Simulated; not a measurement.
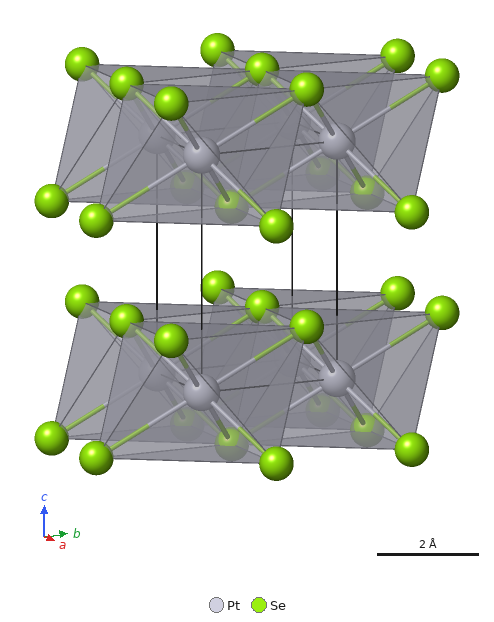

*The input geometry (polyhedral view of the cell of the calculation, seen slightly off an axis; polyhedra are completed across the faces of the cell).*

**Geometry relaxation, with input and output: PtSe2**

PtSe2 (3 atoms in the cell), computed with DFT LDA, scalar-relativistic, plane waves, PAW, no spin polarisation.

The structure derives from an entry of the Crystallography Open Database. It belongs to a series of runs on one base structure; here: cell and atoms relaxed tightly for response.

## What the program printed
```
band count auto-derived: 31 (N_el = 50.0; filled up to band 25; 30 by the electrons, moments and atoms)
Engine: dft, x86_64-unknown-linux-gnu
Pseudopotentials: kind: paw
Pseudopotential: Pt, paw, valence charge 18, recommended cutoff 420 eV (normal), Pt.paw
Pseudopotential: Se, paw, valence charge 16, recommended cutoff 420 eV (normal), Se.paw
Functional definition: SPW92
  exchange = slater_x
  correlation = pw_c
Crystal: 3 atoms, lattice volume = 57.752 Å³
Basis set: ecut = 420 eV, 1119 PW (Γ)
Bands: 31, of which v1, the nominal top of the filled ones, is band 25 counted from 1 (24 counted from 0)
Symmetry: 12 space group operations
Space group: P-3m1 (ITA 164), of the structure as read, at distance tolerance 3.9e-5 Å
k-points: 131 of 1152
Non-local potential: Pt, projectors of the file, l = 0: 3, l = 1: 2, l = 2: 2, l = 3: 1
Non-local potential: Se, projectors of the file, l = 0: 2, l = 1: 2, l = 2: 3, l = 3: 1
PAW form: soft (Blöchl's): semilocal exchange-correlation on the pseudo side does not see the compensation charge
PAW frozen core: Pt, regenerated for the run's functional, and the local potential with it (the file was generated under x = pbe(κ = 0.804, μ = 0.2195149727645171), c = pbe(β = 0.06672455060314922))
PAW frozen core: Se, regenerated for the run's functional, and the local potential with it (the file was generated under x = pbe(κ = 0.804, μ = 0.2195149727645171), c = pbe(β = 0.06672455060314922))
PAW one-centre angular grid: Pt, 590 points (default); XC on 64 Gauss nodes
PAW one-centre angular grid: Se, 590 points (default); XC on 64 Gauss nodes
Initial density: superposition of atomic densities (neutral atoms: chi_scale 0, normalization atom), corrected by the library's trained network
Initial wavefunctions: pseudopotential atomic-orbital guess
Functional: x = slater, c = lda
SCF iter   1: F=—  HF=-23012.807090 eV  |F-HF|=—  |Δ(HF+E_count)|=         —  Δρ=4.95e-3  dr2=6.43e-3  ethr=1.77e-3  ⟨swp⟩=5.2  Hψ=15508  notcnv=0
preconditioner: auto → LDOS  [metal: Δε(μ)=0.059 eV  Ē_g=10.935 eV  σ=0.150 eV  W_gap=0.10  n_scr=22 (ndim 8)  ℏωp=22.9 eV  f_vac=0.020  D(μ)=0.76/eV (n_scr^D=2)  β→1.0]
SCF iter   2: F=—  HF=-23012.807477 eV  |F-HF|=—  |Δ(HF+E_count)|=   3.87e-4  Δρ=1.77e-3  dr2=2.66e-3  ethr=1.29e-5  ⟨swp⟩=2.0  Hψ=7870  notcnv=0
SCF iter   3: F=—  HF=-23012.806447 eV  |F-HF|=—  |Δ(HF+E_count)|=   1.03e-3  Δρ=5.10e-4  dr2=2.56e-4  ethr=5.31e-6  ⟨swp⟩=2.0  Hψ=6828  notcnv=0
SCF iter   4: F=—  HF=-23012.806352 eV  |F-HF|=—  |Δ(HF+E_count)|=   9.47e-5  Δρ=8.31e-5  dr2=2.19e-6  ethr=5.11e-7  ⟨swp⟩=2.3  Hψ=6339  notcnv=0
SCF iter   5: F=—  HF=-23012.806355 eV  |F-HF|=—  |Δ(HF+E_count)|=   2.79e-6  Δρ=2.10e-5  dr2=2.49e-7  ethr=4.37e-9  ⟨swp⟩=2.0  Hψ=7020  notcnv=0
SCF iter   6: F=-23012.806355 eV  HF=-23012.806355 eV  |F-HF|=2.15e-10  |Δ(HF+E_count)|=   7.67e-8  Δρ=3.43e-6  dr2=3.79e-9  ethr=2.00e-10  ⟨swp⟩=5.0  Hψ=17444  notcnv=0
SCF 1 converged in 6 iterations: F = -23012.806355 eV  dr2 = 3.79e-9
  greatest PAW one-centre occupation: 1.000 electrons in one spin orbital (limit 2), on the Se atom at site 2 (counted from 0), in its partial waves of l = 2
relax step   1: F+E_penalty+E_count = -23012.80635464 eV  Δ(F+E_penalty+E_count) = +0.000e0 eV  max|allowed force component| = 1.645e-2 eV/Å  Δτ_max = 0.0000 Å  P = +0.078 GPa  Ω = 57.752 Å³  (6 SCF iters, dr2 threshold 1.00e-7 eV, accepted)
Crystal: 3 atoms, lattice volume = 57.727 Å³
Initial density: handed on by an earlier stage of this run
Initial wavefunctions: those handed on with the density
iter 1 solved again at ethr=6.96e-8 eV; its pass at ethr=3.10e-3 eV (dr2=3.48e-5 eV) is discarded
SCF iter   1: F=—  HF=-23012.806366 eV  |F-HF|=—  |Δ(HF+E_count)|=         —  Δρ=2.40e-4  dr2=3.55e-5  ethr=6.96e-8  ⟨swp⟩=2.0  Hψ=15836  notcnv=0
preconditioner: auto → LDOS  [metal: Δε(μ)=0.057 eV  Ē_g=10.930 eV  σ=0.150 eV  W_gap=0.09  n_scr=22 (ndim 8)  ℏωp=22.9 eV  f_vac=0.015  D(μ)=0.77/eV (n_scr^D=2)  β→1.0]
SCF iter   2: F=—  HF=-23012.806369 eV  |F-HF|=—  |Δ(HF+E_count)|=   3.03e-6  Δρ=1.62e-4  dr2=3.42e-5  ethr=6.96e-8  ⟨swp⟩=2.0  Hψ=6414  notcnv=0
SCF iter   3: F=—  HF=-23012.806360 eV  |F-HF|=—  |Δ(HF+E_count)|=   9.42e-6  Δρ=1.62e-5  dr2=1.83e-7  ethr=6.84e-8  ⟨swp⟩=2.0  Hψ=5187  notcnv=0
SCF iter   4: F=—  HF=-23012.806358 eV  |F-HF|=—  |Δ(HF+E_count)|=   1.79e-6  Δρ=5.44e-6  dr2=1.81e-8  ethr=3.87e-11  ⟨swp⟩=5.7  Hψ=18009  notcnv=0
SCF iter   5: F=-23012.806358 eV  HF=-23012.806358 eV  |F-HF|=2.62e-10  |Δ(HF+E_count)|=   4.26e-9  Δρ=1.04e-6  dr2=5.15e-10  ethr=3.61e-11  ⟨swp⟩=2.4  Hψ=13398  notcnv=0
SCF 2 converged in 5 iterations: F = -23012.806358 eV  dr2 = 5.15e-10
relax step   2: F+E_penalty+E_count = -23012.80635820 eV  Δ(F+E_penalty+E_count) = -3.564e-6 eV  max|allowed force component| = 1.593e-2 eV/Å  Δτ_max = 0.0030 Å  P = -0.033 GPa  Ω = 57.727 Å³  energy of the carried Pulay correction = +6.186e-6 eV  (5 SCF iters, dr2 threshold 1.94e-8 eV, rejected (line search))
Crystal: 3 atoms, lattice volume = 57.755 Å³
iter 1 solved again at ethr=1.94e-8 eV; its pass at ethr=3.10e-3 eV (dr2=9.70e-6 eV) is discarded
SCF iter   1: F=—  HF=-23012.806375 eV  |F-HF|=—  |Δ(HF+E_count)|=         —  Δρ=1.32e-4  dr2=9.61e-6  ethr=1.94e-8  ⟨swp⟩=2.0  Hψ=17841  notcnv=0
preconditioner: auto → LDOS  [metal: Δε(μ)=0.057 eV  Ē_g=10.930 eV  σ=0.150 eV  W_gap=0.10  n_scr=22 (ndim 8)  ℏωp=22.9 eV  f_vac=0.015  D(μ)=0.77/eV (n_scr^D=2)  β→1.0]
SCF iter   2: F=—  HF=-23012.806378 eV  |F-HF|=—  |Δ(HF+E_count)|=   3.10e-6  Δρ=8.59e-5  dr2=9.65e-6  ethr=1.92e-8  ⟨swp⟩=2.0  Hψ=6875  notcnv=0
SCF iter   3: F=—  HF=-23012.806375 eV  |F-HF|=—  |Δ(HF+E_count)|=   3.67e-6  Δρ=9.09e-6  dr2=5.62e-8  ethr=1.92e-8  ⟨swp⟩=2.0  Hψ=5214  notcnv=0
SCF iter   4: F=—  HF=-23012.806376 eV  |F-HF|=—  |Δ(HF+E_count)|=   1.02e-6  Δρ=2.80e-6  dr2=4.39e-9  ethr=1.12e-10  ⟨swp⟩=2.7  Hψ=7021  notcnv=0
SCF iter   5: F=—  HF=-23012.806376 eV  |F-HF|=—  |Δ(HF+E_count)|=  9.09e-10  Δρ=5.80e-7  dr2=1.80e-10  ethr=8.78e-12  ⟨swp⟩=2.1  Hψ=5606  notcnv=0
SCF iter   6: F=—  HF=-23012.806376 eV  |F-HF|=—  |Δ(HF+E_count)|=  1.46e-11  Δρ=7.03e-8  dr2=1.48e-12  ethr=1.00e-12  ⟨swp⟩=1.0  Hψ=4065  notcnv=0
SCF iter   7: F=-23012.806376 eV  HF=-23012.806376 eV  |F-HF|=1.09e-11  |Δ(HF+E_count)|=  3.64e-12  Δρ=1.36e-8  dr2=4.92e-14  ethr=1.00e-12  ⟨swp⟩=4.4  Hψ=14586  notcnv=0
SCF 3 converged in 7 iterations: F = -23012.806376 eV  dr2 = 4.92e-14
relax step   3: F+E_penalty+E_count = -23012.80637573 eV  Δ(F+E_penalty+E_count) = -2.109e-5 eV  max|allowed force component| = 1.225e-4 eV/Å  Δτ_max = 0.0013 Å  P = -0.004 GPa  Ω = 57.755 Å³  energy of the carried Pulay correction = -8.365e-7 eV  (7 SCF iters, accepted)
Initial wavefunctions: pseudopotential atomic-orbital guess (no wavefunctions were taken with the density)
iter 1 solved again at ethr=8.86e-8 eV; its pass at ethr=3.10e-3 eV (dr2=4.43e-5 eV) is discarded
SCF iter   1: F=—  HF=-23012.806380 eV  |F-HF|=—  |Δ(HF+E_count)|=         —  Δρ=4.96e-7  dr2=1.25e-10  ethr=8.86e-8  ⟨swp⟩=3.0  Hψ=25084  notcnv=0
eigensolver tolerance schedule: the retry pair's looser diagonalisation over-reported the residual by 355905.95 of it (diagonalisation noise at an unbounded share of the residual, at the tolerance the schedule requests for it); recorded, not acted on — ethr = c·dr2/N_el stays at c = 1.0e-1
preconditioner: auto → LDOS  [metal: Δε(μ)=0.056 eV  Ē_g=10.930 eV  σ=0.150 eV  W_gap=0.09  n_scr=22 (ndim 8)  ℏωp=22.9 eV  f_vac=0.015  D(μ)=0.77/eV (n_scr^D=2)  β→1.0]
SCF iter   2: F=—  HF=-23012.806377 eV  |F-HF|=—  |Δ(HF+E_count)|=   2.82e-6  Δρ=7.91e-7  dr2=3.82e-10  ethr=1.00e-12  ⟨swp⟩=3.7  Hψ=10997  notcnv=0
SCF iter   3: F=—  HF=-23012.806377 eV  |F-HF|=—  |Δ(HF+E_count)|=  9.46e-11  Δρ=2.94e-7  dr2=4.08e-11  ethr=1.00e-12  ⟨swp⟩=1.9  Hψ=4355  notcnv=0
SCF iter   4: F=—  HF=-23012.806377 eV  |F-HF|=—  |Δ(HF+E_count)|=  1.46e-11  Δρ=1.94e-7  dr2=1.96e-11  ethr=1.00e-12  ⟨swp⟩=1.0  Hψ=4061  notcnv=0
SCF iter   5: F=-23012.806377 eV  HF=-23012.806377 eV  |F-HF|=7.28e-12  |Δ(HF+E_count)|=  7.28e-12  Δρ=1.74e-8  dr2=2.93e-13  ethr=1.00e-12  ⟨swp⟩=4.0  Hψ=17009  notcnv=0
SCF 4 converged in 5 iterations: F = -23012.806377 eV  dr2 = 2.93e-13
relax step   4: F+E_penalty+E_count = -23012.80637670 eV  Δ(F+E_penalty+E_count) = -9.662e-7 eV  max|allowed force component| = 1.232e-4 eV/Å  Δτ_max = 0.0000 Å  P = -0.004 GPa  Ω = 57.755 Å³  stress off target by 4.15e-3 GPa  SCF on the basis re-selected at this cell (its energy is not comparable with the rows above)  (5 SCF iters)
```

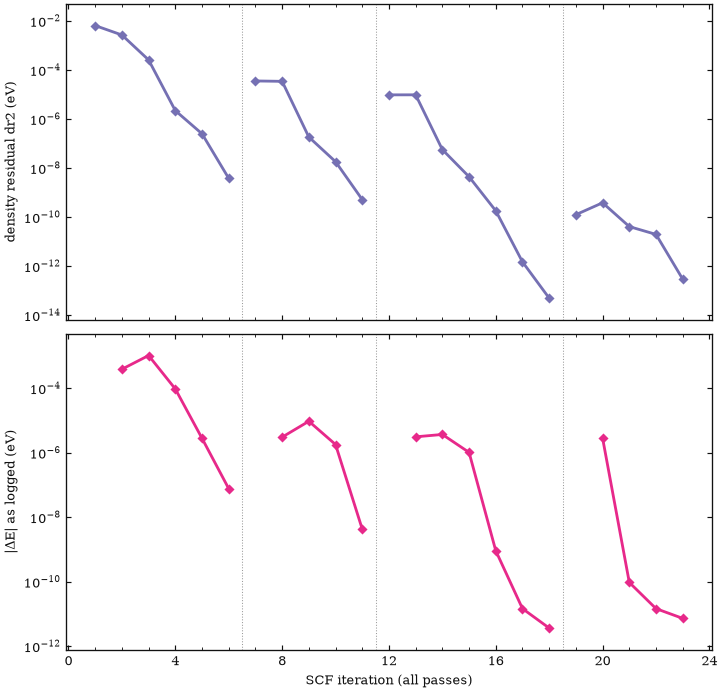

*Convergence of the self-consistent field: density residual dr2 and size of the energy change against the SCF iteration. The dotted lines part the SCF passes of the relaxation: geometry steps, rejected trials and re-solves on a re-selected basis.*

The passes take 6, 5, 7 and 5 iterations.

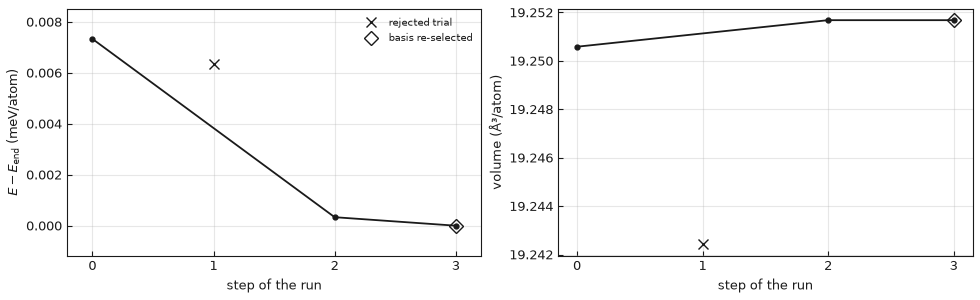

*Progress of the relaxation, step by step (the first geometry is step 0 here and step 1 in the log).*

The atoms keep their places (all moves are under 0.005 Å). The cell doesn't change. The space group stays P-3m1 (No. 164). The energy falls by next to nothing (0.0 meV per atom) in 2 geometry steps. Largest force component: 0.016 eV/Å at the start, 0.00012 eV/Å at the end. Pressure: 0.08 GPa at the start and 0.00 GPa at the end. The line search rejected the trial step at point 1 (counted from 0) and went back. A last SCF at the same geometry on a re-selected plane-wave basis shifts the energy by next to nothing (0.0 meV per atom).

```
basis re-selected at this cell: Δ(F+E_penalty+E_count) = -9.662e-7 eV, ΔP = -0.000 GPa vs the last step (what re-selecting the basis moved, of the pressure what is left beyond the Pulay correction that the steps carried, after the strain that the cell walked since its last selection, with what the two solves' SCF thresholds leave and, on support functions, any second-order correction that the steps lacked; it is no measure of the basis error at this ecutwfc). This SCF's stress stands 4.15e-3 GPa from its target on what of the cell is left free (relax.cell.stress_tol is 1.00e-2 GPa) and its largest allowed force component is 1.23e-4 eV/Å (relax.f_tol is 1.00e-3 eV/Å): within both
SCF converged after 5 iterations
Free energy (F): -23012.806377 eV
Harris-Foulkes:  -23012.806377 eV  (|F-HF|=7.28e-12)
Internal energy: -23012.746914 eV  (E = F + TS)
E sigma→0 (E₀):  -23012.776645 eV
Entropy (-TS):   -0.059463 eV (-19.821 meV/atom)
Fermi energy:    13.836547 eV
--- Per-component energies (eV) ---
  E_band       = -931.925827
  E_kinetic    = 877.958628
  E_local      = -6412.331557  (includes V_loc(G=0)·N_el)
  E_nonlocal   = -969.326124
  E_hartree    = 2972.457388
  E_xc         = -468.879735
  E_vxc        = -501.442674  (∫ρ·V_xc dr)
  E_paw        = -12833.466711  (= ΣΔE_a)
  E_vpaw       = 128.302183  (= ΣTr[D̂ρ^β])
  E_aug_tail   = -0.001044  (compensation charges beyond the density's cutoff)
  E_ewald      = -6184.056353
  E_core_change = 4.898594  (= ΣΔE_core)
  E_smearing   = -0.059463  (= −TS)
  E_closure    = 0.000000  (closes the sum)
  Σ components = -23012.806377   (vs F -23012.806377, Δ=0.00e0)
--- Forces (eV/Å), atoms counted from 1 ---
  atom   1  Pt    -0.00000000    -0.00000000     0.00000000
  atom   2  Se    -0.00000000     0.00000000    -0.00012319
  atom   3  Se     0.00000000    -0.00000000     0.00012319
  max |Σ_I F_I| component: 2.31e-18 eV/Å
--- Stress (GPa, compression-positive) ---
       -0.004147      -0.000000       0.000000
       -0.000000      -0.004147       0.000000
        0.000000       0.000000      -0.003746
  P = ⅓ Tr σ = -0.0040 GPa (-0.040 kbar)
--- Band table (eV; the first three rows and the last of 131) ---
  k-point 0: bands = ["-85.6246", "-39.7830", "-39.7830", "-39.6825", "-34.8330", "-34.8330", "-34.8293", "-34.8293", "-34.8249", "-34.8249", "-34.8191", "-34.8191", "-34.8186", "-34.8178", "-2.0560", "1.2289", "6.5535", "7.4399", "7.4399", "9.9936", "9.9936", "11.4029", "12.8659", "12.8659", "14.7309", "15.0110", "15.0110", "17.0660", "18.0375", "21.1426", "21.1426"]
  k-point 1: bands = ["-85.6246", "-39.7830", "-39.7830", "-39.6825", "-34.8328", "-34.8328", "-34.8295", "-34.8295", "-34.8248", "-34.8248", "-34.8194", "-34.8194", "-34.8187", "-34.8178", "-1.9769", "1.0157", "6.8302", "7.4546", "7.4546", "9.9832", "9.9832", "11.3913", "12.7321", "12.7321", "14.2452", "15.2107", "15.2107", "17.2432", "18.5034", "21.0852", "21.0852"]
  k-point 2: bands = ["-85.6246", "-39.7830", "-39.7830", "-39.6825", "-34.8323", "-34.8323", "-34.8298", "-34.8298", "-34.8242", "-34.8242", "-34.8201", "-34.8201", "-34.8189", "-34.8176", "-1.7450", "0.5008", "7.4908", "7.4908", "7.5218", "9.9602", "9.9602", "11.3332", "12.4586", "12.4586", "13.2932", "15.6670", "15.6670", "17.7550", "19.3867", "20.8968", "20.8968"]
  k-point 130: bands = ["-85.6244", "-39.7897", "-39.7897", "-39.6819", "-34.8310", "-34.8310", "-34.8307", "-34.8305", "-34.8233", "-34.8226", "-34.8226", "-34.8223", "-34.8174", "-34.8174", "0.1392", "0.1392", "7.2409", "7.2409", "7.7448", "9.3054", "9.4945", "9.4945", "10.3649", "11.3750", "11.3750", "16.3308", "16.3308", "20.6146", "21.4022", "21.5870", "21.5870"]
--- Relaxed structure (3 steps of the walk, 2 accepted, 1 SCFs on fresh bases) ---
  F+E_penalty+E_count = -23012.80637670 eV   max|allowed force component| = 1.232e-4 eV/Å   (the final SCF, on the basis selected at the relaxed cell)
  cell:  # Å, volume = 57.7550 Å³
    - [3.7414042278349813, -2.8867102339887432e-11, 1.960071844393219e-20]
    - [-1.8707021138924909, 3.2401511071460285, -1.3129991695643125e-21]
    - [2.4956575851897052e-20, 1.247828792566338e-20, 4.7642008417798944]
  atoms:
    - { symbol: Pt, position: [2.1572124484719647e-35, -1.3157006251581838e-35, 3.622271631530685e-71] }
    - { symbol: Se, position: [0.3333333333333333, 0.6666666666666667, 0.26476783689837385] }
    - { symbol: Se, position: [0.6666666666666665, 0.33333333333333326, 0.7352321631016263] }
```

## Trajectory as extended XYZ (Å, eV, eV/Å), 4 frames, from step=1 to step=4
```
3
Lattice="3.7415 0.0000 0.0000 -1.8707 3.2402 0.0000 0.0000 0.0000 4.7638" Properties=species:S:1:pos:R:3:forces:R:3 step=1 energy=-23012.80636 pressure_GPa=0.08
Pt    0.0000    0.0000    0.0000    0.0000   0.0000   0.0000
Se    0.0000    2.1601    1.2600    0.0000   0.0000   0.0164
Se    1.8707    1.0801    3.5038    0.0000   0.0000  -0.0164
3
Lattice="3.7406 0.0000 0.0000 -1.8703 3.2395 0.0000 0.0000 0.0000 4.7638" Properties=species:S:1:pos:R:3:forces:R:3 step=2 energy=-23012.80636 pressure_GPa=-0.03 accepted=F
Pt    0.0000    0.0000    0.0000    0.0000   0.0000   0.0000
Se    0.0000    2.1597    1.2630    0.0000   0.0000  -0.0159
Se    1.8703    1.0798    3.5008    0.0000   0.0000   0.0159
3
Lattice="3.7414 0.0000 0.0000 -1.8707 3.2402 0.0000 0.0000 0.0000 4.7642" Properties=species:S:1:pos:R:3:forces:R:3 step=3 energy=-23012.80638 pressure_GPa=-0.00
Pt    0.0000    0.0000    0.0000    0.0000   0.0000   0.0000
Se    0.0000    2.1601    1.2614    0.0000   0.0000  -0.0001
Se    1.8707    1.0800    3.5028    0.0000   0.0000   0.0001
3
Lattice="3.7414 0.0000 0.0000 -1.8707 3.2402 0.0000 0.0000 0.0000 4.7642" Properties=species:S:1:pos:R:3:forces:R:3 step=4 energy=-23012.80638 pressure_GPa=-0.00
Pt    0.0000    0.0000    0.0000    0.0000   0.0000   0.0000
Se    0.0000    2.1601    1.2614    0.0000   0.0000  -0.0001
Se    1.8707    1.0800    3.5028    0.0000   0.0000   0.0001
```

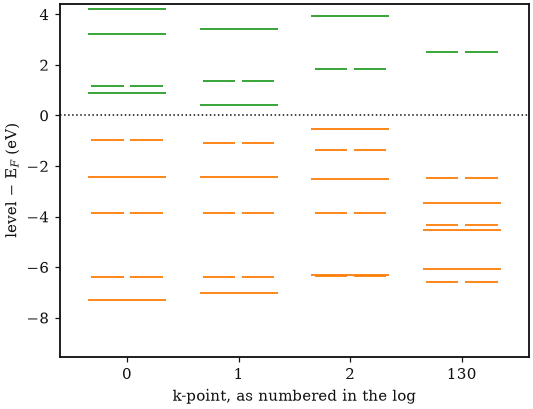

*Kohn–Sham levels near the Fermi level (dotted) at the few k-points that the log prints; levels within 0.02 eV of each other stand side by side.*

The system is metallic on the full mesh.

The run was set up as follows.

## Input file
```yaml
crystal:
  lattice:
    - [3.7414545527, 0.0, 0.0]
    - [-1.8707272763, 3.2401946897, 0.0]
    - [0.0, 0.0, 4.7637995825]
  atoms:
    - { symbol: Pt, position: [0.0, 0.0, 0.0] }
    - { symbol: Se, position: [0.3333333333, 0.6666666667, 0.2644979995] }
    - { symbol: Se, position: [0.6666666667, 0.3333333333, 0.7355020005] }
basis:
  ecutwfc: 420
kpoints:
  mp_grid: { grid: [12, 12, 8] }
hamiltonian:
  xc: lda
scf:
  occupations: { method: fermi_dirac, width: 0.15 }
output:
  forces: true
  stress: true
  eigenvalues: true
relax:
  adjacent_minimum: "off"
  f_tol: 0.001
  max_steps: 60
  cell: { stress_tol: 0.01 }
```

Launch command:
```bash
dft run input.yaml --threads 1 --pin off --max-ram 3072MiB --backend cpu --events-out ev --progress --plain --runs-dir out
```

## Results in brief

- outcome: converged
- space group (tolerance 0.01 Å): P-3m1 (164)
- electrons treated: 50
- free energy: −23012.8064 eV
- Fermi energy: 13.837 eV
- gap on the k-point mesh: none (metallic)
- pressure: 0.00 GPa
- final volume: 57.76 Å³
- largest force (length of the vector) at the end: under 0.001 eV/Å
- final cell: a = 3.741 Å, b = 3.741 Å, c = 4.764 Å, α = 90.00°, β = 90.00°, γ = 120.00°
- hardware: 1 thread of Intel Xeon @ 2.50GHz (Skylake/Cascade Lake), 32 GiB of memory available, shared host
- wall time: 40 s
- peak memory: 0.53 GiB

Results are sensitive to the k-point mesh. Spin–orbit coupling is left out, which matters for Pt.
